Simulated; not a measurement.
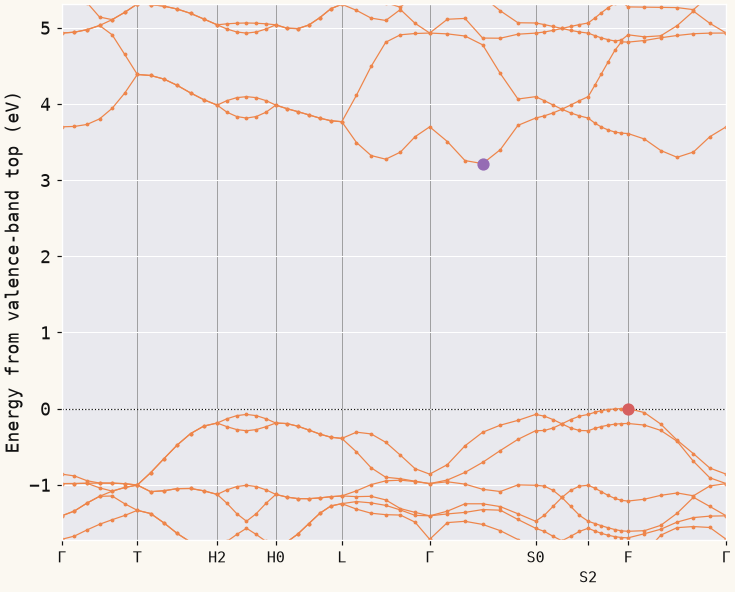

Band structure of FeCO₃, space group R-3c (No. 167), 10 atoms in the cell, a database entry, rescaled. Method: DFT with PBE, PAW plane waves, Ueff = 5.98 eV on Fe d, no spin polarisation, 7×7×7 k mesh, 420 eV cutoff, cold smearing of 0.042 eV. Energies are counted from the top of the valence band. The path runs straight from each named point to the next. The path has few k points, so lines between them are rough.

The material is gapped. The gap along this path is 3.21 eV and indirect, from the valence-band top at F to the conduction-band bottom between Γ and S0; the smallest direct gap is 3.53 eV, between Γ and S0. The top valence level at F is a single band, not degenerate (spin aside). The next level lies only 0.20 eV lower. The top valence band spans 1.0 eV and the lowest conduction band 1.2 eV. The direct gaps are 3.89 eV at S2, 4.17 eV at H0 and 4.17 eV at H2.

The atoms aren't at rest in this cell (largest force 0.7 eV/Å), so the relaxed material can differ. The cell is at 52 GPa in this functional.

Timing: the run behind this (10 atoms in its input) took 72 s (wall time) on one thread (processor not recorded). The program was a development build.
